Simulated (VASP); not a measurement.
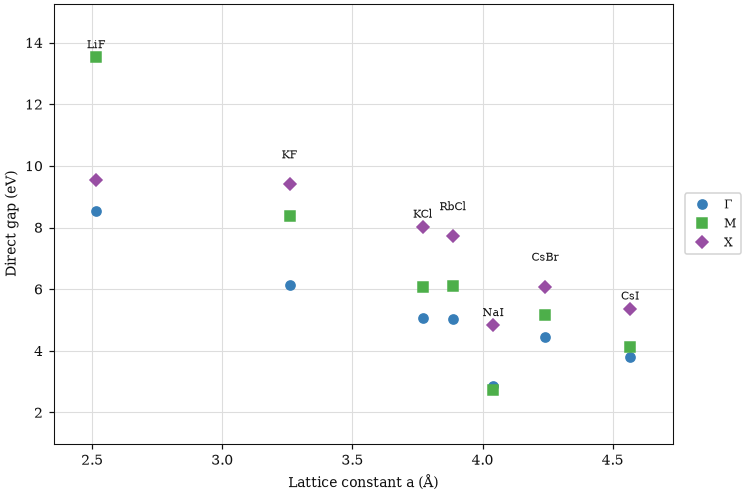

Direct gap at each named k point, for seven CsCl-type crystals against the lattice constant, each in its database cell. All by VASP with PBEsol, without spin-orbit coupling, no moments; potentials: VASP PAW PBE potentials, release 64 (Li_sv, F) (LiF); VASP PAW PBE potentials, release 64 (K_sv, F) (KF); VASP PAW PBE potentials, release 64 (K_sv, Cl) (KCl); VASP PAW PBE potentials, release 64 (Rb_sv, Cl) (RbCl); VASP PAW PBE potentials, release 64 (Na_pv, I) (NaI); VASP PAW PBE potentials, release 64 (Cs_sv, Br) (CsBr); VASP PAW PBE potentials, release 54 (Cs_sv, I) (CsI).

**Does the value at Γ follow the lattice constant?**

Loosely: it tends to fall by about 2.5 eV per Å (correlation −0.91). More than one element changes from compound to compound, so size isn't the only cause. The lowest value is 2.85 eV (NaI) and the highest 8.54 eV (LiF).

| compound | a (Å) | k mesh | Γ (eV) | M (eV) | X (eV) | smallest gap found (eV) |
| --- | --- | --- | --- | --- | --- | --- |
| LiF | 2.516 | 8×8×8 | 8.54 | 13.52 | 9.53 | 7.81 |
| KF | 3.259 | 8×8×8 | 6.15 | 8.37 | 9.40 | 6.10 |
| KCl | 3.771 | 6×6×6 | 5.06 | 6.08 | 8.02 | 4.84 |
| RbCl | 3.886 | 6×6×6 | 5.03 | 6.09 | 7.72 | 4.94 |
| NaI | 4.041 | 4×4×4 | 2.85 | 2.72 | 4.83 | 2.19 |
| CsBr | 4.240 | 6×6×6 | 4.44 | 5.16 | 6.08 | 4.44 |
| CsI | 4.567 | 6×6×6 | 3.79 | 4.13 | 5.36 | 3.70 |

The PAW data sets were made with another functional. LDA, GGA and most meta-GGA functionals understate gaps. Spin-orbit coupling is left out, which matters for Cs, I and Br. The usual form of LiF is rocksalt. The cell was built from a pattern and not relaxed, so its bond lengths can be off. The usual form of KF is rocksalt. The usual form of KCl is rocksalt. The cell was derived from a database entry in an earlier step, so it needn't be the measured one. The usual form of RbCl is rocksalt. The cell was derived from a database entry in an earlier step, so it needn't be the measured one. The usual form of NaI is rocksalt. CsBr: the cell was derived from a database entry in an earlier step, so it needn't be the measured one. The cells aren't all at rest for this functional, so they lie at different pressures. In LiF, KF, KCl, RbCl, NaI and CsI the smallest gap is indirect or lies off these points.

Run times: 7 timed runs behind this (PBEsol single point; inputs of 2 atoms) took 3.3 to 18 s of wall time each (median 10 s), on one MPI rank of various AMD EPYC and Intel Xeon processors. Launch command: `mpirun -np 1 vasp_std > vasp.out`. The hosts were shared with other jobs, which can slow a run.
